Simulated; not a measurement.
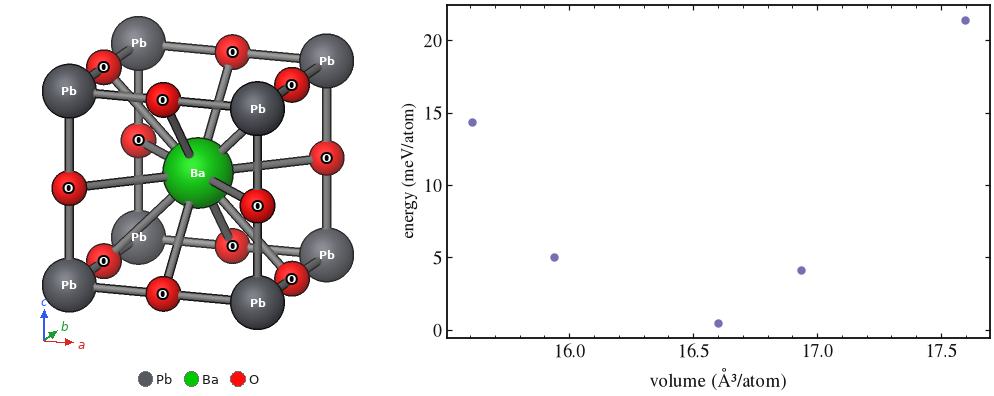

Plotted: energy against volume for BaPbO₃, space group Pm-3m (No. 221). The conventional cell is drawn beside the plot.

Structure:
```
CELL_PARAMETERS angstrom
4.36222 0.00000 0.00000
0.00000 4.36222 0.00000
0.00000 0.00000 4.36222
ATOMIC_POSITIONS crystal
Pb 0.00000 0.00000 0.00000
Ba 0.50000 0.50000 0.50000
O 0.50000 0.00000 0.00000
O 0.00000 0.00000 0.50000
O 0.00000 0.50000 0.00000
```

Computed with an electronic-structure code: plane-wave DFT, no spin polarisation; energies at scaled volumes of the given cell, shape and fractions fixed, counted from the fit's minimum, third-order Birch-Murnaghan fit. Level: PBE.

- k mesh: 6×6×6
- occupations: Fermi–Dirac
- smearing width: 0.05 eV
- potentials: built-in PAW
- wave cutoff: 420 eV
- density cutoff: 1680 eV

The points at volume 16.27 Å³/atom and 17.27 Å³/atom are left out of the plot. What values does the calculation give there?

```
volume (Å³/atom)  energy (meV/atom)
           16.27               0.56
           17.27              11.26
```

Caveats: spin-orbit coupling left out, heavy elements.

Time and hardware: the PBE equation of state behind this (5 atoms in its input) took 20 s on 2 threads of Intel Xeon at 2.7 GHz. The host was shared, and the program was a development build.
